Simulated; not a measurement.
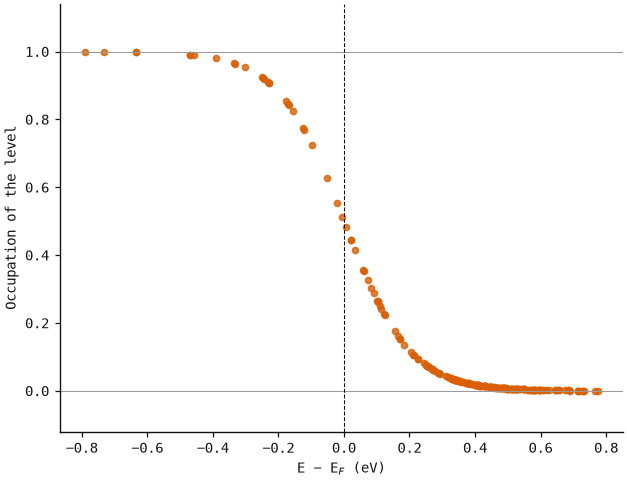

Occupations of the one-electron levels of the k mesh against their energy, from a run on CeScSi, space group I4/mmm (No. 139), 6 atoms in the cell, with the program.

**Name the smearing function and its width.**

Fermi-Dirac smearing with a width of 0.1 eV. The occupations stay between 0 and 1 and have long exponential tails; the slope at the Fermi level is 1/(4 × width).

Time and hardware: the run behind this (6 atoms in its input) took 20 s on one thread of Intel Xeon 6975P-C (Granite Rapids), with a peak memory of 0.7 GiB. The host was shared with other jobs. The program was a development build.
